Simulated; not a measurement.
A point defect in CdTe. A set of calculations on one system.

Supercell: a = 11.05 Å, b = 11.05 Å, c = 15.84 Å, α = 109.27°, β = 109.27°, γ = 93.10°.

The calculation used an electronic-structure code, DFT PBE, scalar-relativistic, plane waves, PAW.

Core electrons are frozen (PAW), so the maps are meaningful between the atoms, not at the nuclei.

### 1. The defect

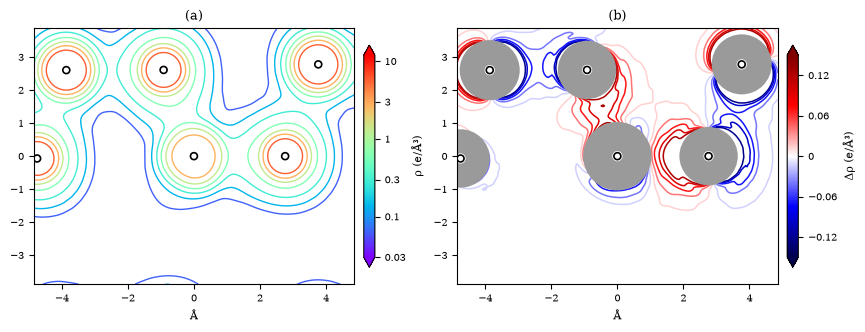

A point defect in CdTe, in a 48-site supercell (relaxed): (a) valence pseudo-density and (b) its difference from the perfect crystal, on a plane through the defect site (centre) and two of its neighbours; periodic copies of the defect may show near the edges. Circles mark nuclei; grey discs cover the cores in (b).

Host space group P6_3mc; k mesh 1×1×1 (Γ alone, too coarse to place levels well against the band edges), Gaussian smearing of 0.05 eV; spin-polarised. The host cell comes from a database of computed structures, not from a measurement. The defect started at one place with small seeded moments; other sites and spin states weren't tried.

**Which defect is it: a cadmium vacancy, Zr on a cadmium site or a tellurium vacancy?**

Zr on a cadmium site: the site holds an atom whose density differs from that of its host twins. Counted by group (filled d shells left out), the cell holds 2 valence electrons more than the perfect one, and no moment.

### 2. States near the Fermi level

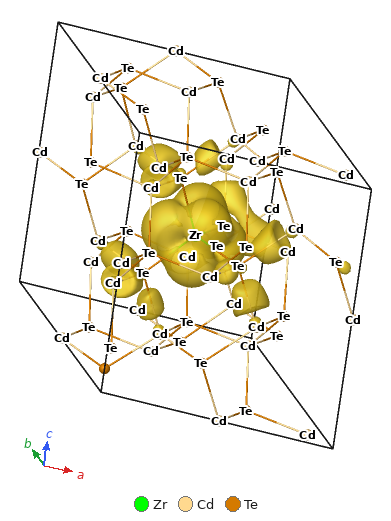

Zr on a cadmium site in CdTe (48-site supercell, relaxed). Density of the Kohn–Sham states between +0.12 and +0.22 eV from the Fermi level (set midway between the highest filled and lowest empty level), scaled to one electron: yellow surface at 0.002 1/Å³, in the supercell (defect at the centre) seen at an oblique angle.

**Is this a localised defect state, and where does it sit?**

The summed density of these states is localised: about 85 % of it stands above the even share that like atoms far from the site hold, and about 75 % lies on the five atoms within 2.8 Å of the site, out of 48. The largest shares are on the Zr atom at the site (45 %) and four Te atoms 2.8 Å from the site (30 % together).
Shares are sums over atomic cells sized by the Bader volumes.
Projected on a minimal set of atomic orbitals, a measure other than the cells, its character is Zr 4d (70 %), Te 5p (20 %) and Cd 5s (10 %).
The window holds 4 spin-orbitals, empty.
The perfect supercell's gap on this k mesh is 0.7 eV (semilocal functionals narrow gaps, and a coarse mesh can miss the band edges).

### 3. Another window

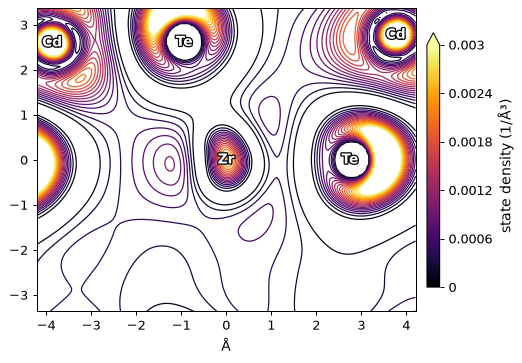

Zr on a cadmium site in CdTe (48-site supercell, relaxed). Density of the Kohn–Sham states between −0.18 and −0.12 eV from the Fermi level (set midway between the highest filled and lowest empty level), scaled to one electron: a map on a plane through the defect site (centre) and two of its neighbours; periodic copies of the defect may show near the edges.

**Is this a localised defect state, and where does it sit?**

The summed density of these states is spread over much of the cell: about 10 % lies on the five atoms within 2.8 Å of the site, out of 48.
- Shares are sums over atomic cells sized by the Bader volumes.
- Projected on a minimal set of atomic orbitals, a measure other than the cells, its character is Cd 5s (70 %) and Te 5s (30 %).
- The window holds 2 spin-orbitals, filled.
- The perfect supercell's gap on this k mesh is 0.7 eV (semilocal functionals narrow gaps, and a coarse mesh can miss the band edges).

### 4. Changing the charge

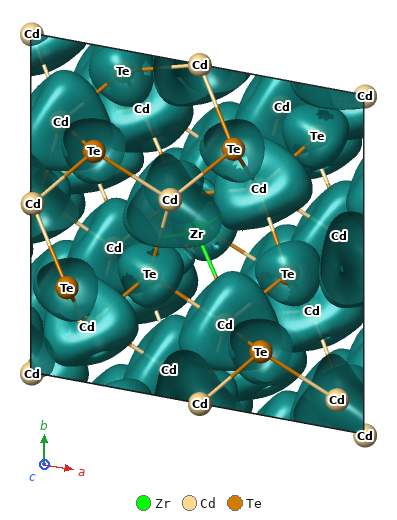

*Zr on a cadmium site in CdTe (48-site supercell, charge +1 at the neutral defect's positions). Change of density from the neutral defect, for each electron removed, positive where density is lost: teal surfaces at +0.001, none at −0.001 1/Å³, in the supercell (defect at the centre) seen along the c axis (the regions close to the nuclei are left out). Cores are masked to 1.0 Å (Zr), 0.9 Å (Cd) and 0.9 Å (Te).*

Host space group P6_3mc; k mesh 1×1×1 (Γ alone, too coarse to place levels well against the band edges), Gaussian smearing of 0.05 eV; spin-polarised; the charge is compensated by a uniform background, with no correction for the cell's size. The host cell comes from a database of computed structures, not from a measurement. The defect started at one place with small seeded moments; other sites and spin states weren't tried.

**Does the defect hold the charge?**

The map is the change of the whole density, so it holds the host's screening as well as the carrier: under 10 % of it stands above the even share that like atoms far from the site hold, and about 10 % lies on the five atoms within 2.8 Å of the site, out of 48.
Shares are sums over atomic cells sized by the Bader volumes.
Neither charge state keeps a moment in this calculation; in the one with an odd electron count both spins share partly filled bands, which isn't shown to be the ground state.
The charged cell has no gap at its Fermi level and the moment changes by less than the charge: the charge is exchanged largely with partly filled bands or levels, so in this small cell it isn't a clean charge state of the defect, whatever the isolated defect does.

Run times: 73 s (neutral defect), 3.7 s (perfect supercell), 46 s (state densities) and 79 s (charged defect), on 8 threads of AMD EPYC 9R45 96-Core Processor (Zen 5), with other jobs on the host.
